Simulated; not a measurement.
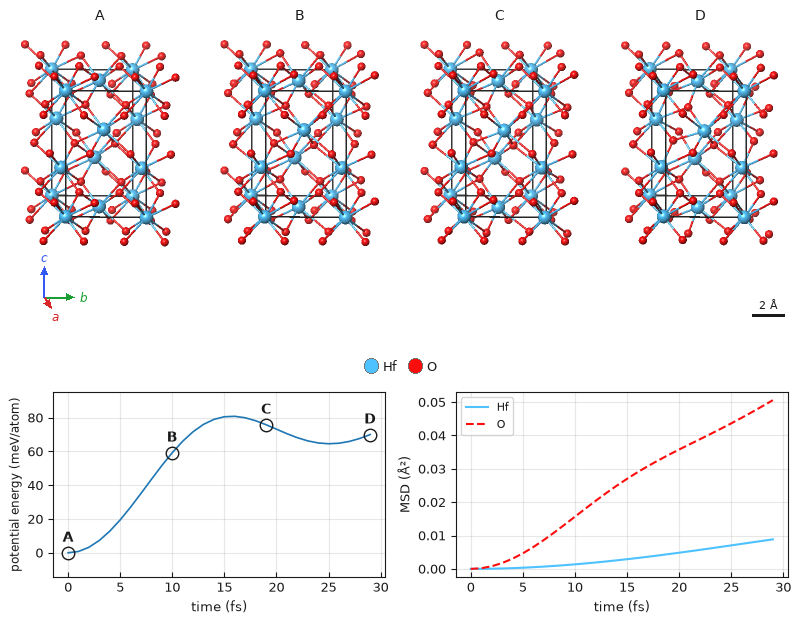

Molecular dynamics of an 18-atom cell of HfO2 (set up in P4_2/nmc), 29 fs long. Frames (A at 0 fs, B at 10 fs, C at 19 fs, D at 29 fs) and the history of the run. Style: ball-and-stick. Shown: the simulation cell, from a free direction. Bonds to atoms that aren't drawn are left out.

Computed with an electronic-structure code, DFT PBE, scalar-relativistic, plane waves, PAW. Set-up: plane-wave cutoff 420 eV; k-point mesh 2 × 2 × 2; Fermi-Dirac smearing 0.103 eV; volume 1.04 times that of the reference cell; constant energy (NVE); velocities drawn for 1200 K; time step 1 fs.

Q: What do the frames and curves show?

A: In the second half of the run the atoms are, in the root-mean-square, this far from where they began (common drift taken out): O 0.20 Å, Hf 0.08 Å. The run lasts only 29 fs, too short to tell vibration from diffusion. Over the second half the temperature averages 616 K (spread ±48 K). The first frame carries almost no forces, so kinetic energy first flows into potential energy: the temperature drops from 1200 to 539 K within 16 fs, and without a thermostat its mean stays below the start. The potential energy still changes at the end, so equilibrium isn't shown. The potential energy in the second half lies on average 71.4 meV per atom above the first frame. The mean pressure there is 6.1 GPa. The total energy stays between 0 and 0.19 meV per atom of its start. A straight-line fit has a slope that amounts to +0.035 meV per atom over 29 fs (under 0.1 % of the mean kinetic energy), and the ripple about it is 0.2 % of the kinetic energy's fluctuation. With a drift under 2 % and a ripple under 7 %, the integration is accurate.

The run took 2.3 min on 4 threads of Arm Neoverse N1, on a shared host, peak memory 0.9 GiB.
